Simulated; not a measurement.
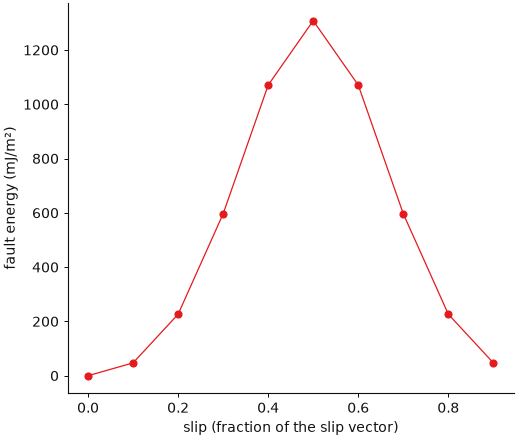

The plot gives the computed fault energy against slip for K₃Sb, space group P6_3/mmc (No. 194).

The given structure:
```yaml
crystal:
  lattice:
    - [-6.12311, 0.00000, 0.00000]
    - [-3.06156, -5.30277, 0.00000]
    - [0.00000, 0.00000, 10.87231]
  atoms:
    - { symbol: K, position: [0.00000, 0.00000, 0.08440] }
    - { symbol: K, position: [0.00000, 0.00000, 0.58440] }
    - { symbol: K, position: [0.33333, 0.33333, 0.41555] }
    - { symbol: K, position: [0.66667, 0.66667, 0.91555] }
    - { symbol: K, position: [0.33333, 0.33333, 0.75325] }
    - { symbol: K, position: [0.66667, 0.66667, 0.25325] }
    - { symbol: Sb, position: [0.33333, 0.33333, 0.08440] }
    - { symbol: Sb, position: [0.66667, 0.66667, 0.58440] }
```

Computed with an electronic-structure code: rigid slide of a crystal across a plane by tilting cell vector c, one fault a cell, unrelaxed, by plane-wave density functional theory with PAW datasets, free energies less that of the undisturbed cell; scalar-relativistic. Level: PBE, no spin polarisation.

- wave cutoff: 420 eV
- k mesh: 6×6×3
- occupations: Gaussian
- smearing width: 0.03 eV
- k shift: (0, 0, 0) (mesh steps)
- start: relaxed
- height of the cut: 0 (fraction of cell vector c)
- slip vector: (1, 0) (multiples of cell vectors a and b)

The points at slip 0.6, 0.7, 0.8 and 0.9 follow from computed ones by symmetry.

From this curve and the settings, what does the calculation give for the shear traction and gap on the k mesh at the same points?

The shear traction goes from 0.00 GPa at slip 0.0 to −1.66 GPa at 0.9, not monotonically, with a high of 7.50 GPa at 0.3 and a low of −7.50 GPa at 0.7. The gap on the k mesh stays open and runs from 0.389 eV at slip 0.0 to 0.338 eV at 0.9, with its least value, 0.081 eV, at 0.5.

```
slip (fraction of the slip vector)  shear traction (GPa)  gap on the k mesh (eV)
                               0.0                  0.00                   0.389
                               0.1                  1.66                   0.338
                               0.2                  4.41                   0.299
                               0.3                  7.50                   0.224
                               0.4                  6.94                   0.110
                               0.5                  0.00                   0.081
                               0.6                 -6.94                   0.110
                               0.7                 -7.50                   0.224
                               0.8                 -4.41                   0.299
                               0.9                 -1.66                   0.338
```

Limits of the calculation: odd k mesh can miss points on the zone edge.

Run times: 6 of the runs behind this (PBE single point; inputs of 8 atoms) took 9.1 to 51 s of wall time each (median 36 s), on 2 threads of Arm Neoverse V2. Launch command: `dft run input.yaml --threads 2 --pin off --max-ram 5120MiB --backend cpu --events-out ev --progress --plain --runs-dir out`. The hosts were shared, and the program was a development build.
